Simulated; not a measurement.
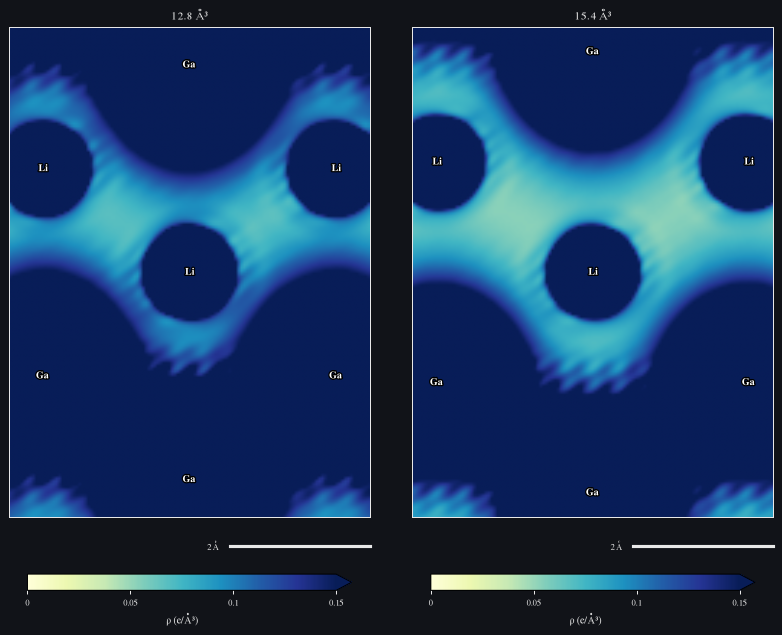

LiGa. The valence electron density of cells scaled evenly to different volumes (given per atom above each panel), on the (011̄) plane of each (indices in the axes of the cell below), at one length scale and on one colour scale.

Level of theory: DFT PBEsol, scalar-relativistic, plane waves, PAW.

The density is the valence pseudo-density of a PAW calculation; it isn't the true density close to the nuclei.

The largest cell:

```
Li Ga
1.0
     0.00000    3.13823    3.13823
     3.13823    0.00000    3.13823
     3.13823    3.13823    0.00000
Li Ga
2 2
Direct
  0.00000 0.00000 0.00000
  0.25000 0.25000 0.25000
  0.50000 0.50000 0.50000
  0.75000 0.75000 0.75000
```

| volume (Å³/atom) | Li–Li contact in the plane (Å) | ρ at its midpoint (e/Å³) | pressure (GPa) | 
| --- | --- | --- | --- |
| 12.83 | 2.554 | 0.067 | 8.1 | 
| 14.58 | 2.666 | ? | ? | 
| 15.45 | 2.718 | 0.053 | −2.4 | 

**What values belong in the row with question marks?**

Over the known rows ln ρ falls by 1.43 per Å of Li–Li distance (the line through the two), which gives 0.057 e/Å³ at 2.666 Å; the calculation gives 0.059 e/Å³. For the pressure, a straight line in volume between the neighbouring rows gives 1.1 GPa; the calculation gives 0.0, lower because pressure rises ever faster on compression.

Wall-clock times with 4 atoms in the input: PBEsol single point (2 runs), 5.4 to 7.6 s each; PBEsol cell relaxation, 21 s. They ran on one thread of Arm Neoverse V1. Launch command: `dft run input.yaml --threads 1 --pin off --max-ram 2560MiB --backend cpu --events-out ev --progress --plain --runs-dir out`. The times give a sense of scale, and aren't a controlled comparison. The hosts were shared with other jobs. The program was a development build.
